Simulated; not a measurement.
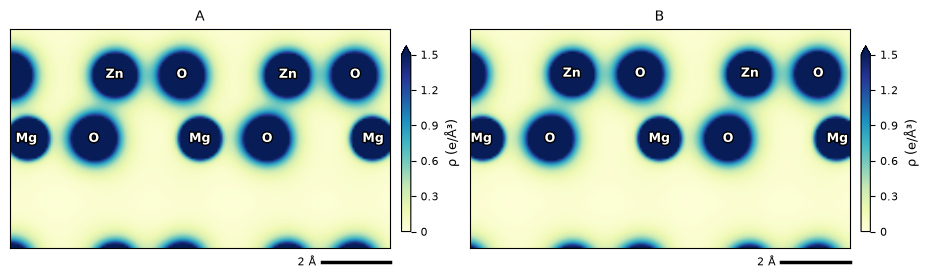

MgZnO₂. The valence charge density (pseudo) of two cells that differ in size and shape, on the (110) plane of each (indices in the axes of the calculation cell), at one length scale and on one colour scale: B has 12.3 Å³ an atom and A 11.5.

All numbers below come from DFT PBE, scalar-relativistic, plane waves, PAW.

Core electrons are frozen (PAW), and the valence fields are smoothed inside the atomic spheres.

The larger cell:

```xyz
4
Lattice="3.2988 0.0000 0.0000 -1.6494 2.8569 0.0000 0.0000 0.0000 5.2034" Properties=species:S:1:pos:R:3 pbc="T T T"
Mg    0.0000    1.9046    2.5852
Zn    1.6494    0.9523    0.0195
O     0.0000    1.9046    4.5914
O     1.6494    0.9523    2.0243
```

The smaller cell: a = 3.242 Å, b = 3.242 Å, c = 5.065 Å, α = 90.00°, β = 90.00°, γ = 120.00°.

**What does the compression do to the bonding and the properties?**

From the larger cell to the smaller, the shortest Zn–O contact goes from 2.00 to 1.97 Å; Mg–O goes from 1.99 to 1.94 Å, and the density at its midpoint from 0.44 to 0.48 e/Å³; the pressure goes from 0.0 to 8 GPa; the Kohn–Sham gap goes from 1.7 eV to 1.9 eV.

Wall times with 4 atoms in the input: PBE fixed-volume relaxation, 36 s; PBE single point, 53 s. They ran on one thread of Arm Neoverse V2. Launch command: `dft run input.yaml --threads 1 --pin off --max-ram 2560MiB --backend cpu --events-out ev --progress --plain --runs-dir out`. This isn't a like-for-like benchmark. The hosts were shared, so the times are rough. The program was a development build.
